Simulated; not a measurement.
System: TiSi₂, space group Fddd (No. 70), 6 atoms in the primitive cell.

```xyz
6
Lattice="0.0000 4.1175 4.2629 2.3895 0.0000 4.2629 2.3895 4.1175 0.0000" Properties=species:S:1:pos:R:3 pbc="T T T"
Ti    3.5843    6.1763    6.3943
Ti    2.3895    4.1175    4.2629
Si    1.1948    3.3975    2.1314
Si    1.1948    0.7200    2.1314
Si    2.3895    1.3387    4.2629
Si    2.3895    6.8963    4.2629
```

r2SCAN, all-electron LAPW, no spin polarisation, no spin-orbit coupling, 7×7×7 k mesh, Fermi-Dirac smearing of 0.05 eV.

What will the band structure look like? The path is Γ–Y–T–Z–Γ–X–A1–Y.

A metal: 4 bands cross the Fermi level along this path. Bands cross the Fermi level on Γ–Y, Z–Γ, Γ–X and X–A1, and not on Y–T, T–Z and A1–Y. At T the nearest levels lie 0.72 eV below and 0.91 eV above the Fermi level.

The cell is a database's computed one. Bands are joined in order of energy, so crossings between the computed points show as kinks or gaps. In reduced coordinates of the cell that was run, Y is (0.5, 0, 0.5), T is (1, 0.5, 0.5), Z is (0.5, 0.5, 0), X is (0, 0.413, 0.413) and A1 is (0.5, 0.244, 0.744).

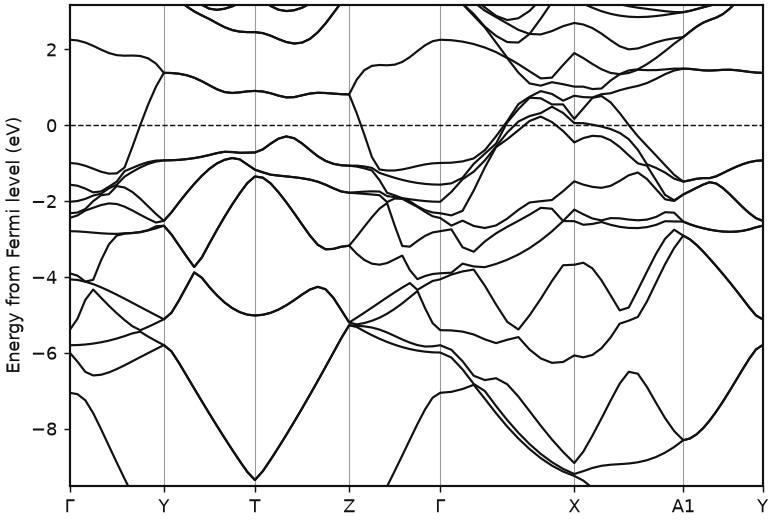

Band structure. Energies are counted from the Fermi level. The path runs straight from each named point to the next.

The r2SCAN band structure behind this (6 atoms in its input) took 22 s (wall time) on 4 threads of Arm Neoverse V1, with a peak memory of 0.71 GiB. Command: `dft run input.yaml --threads 4 --pin off --max-ram 12288MiB --backend cpu --events-out ev --progress --plain --runs-dir out`. The host was shared, so the time is rough. The program was a development build.
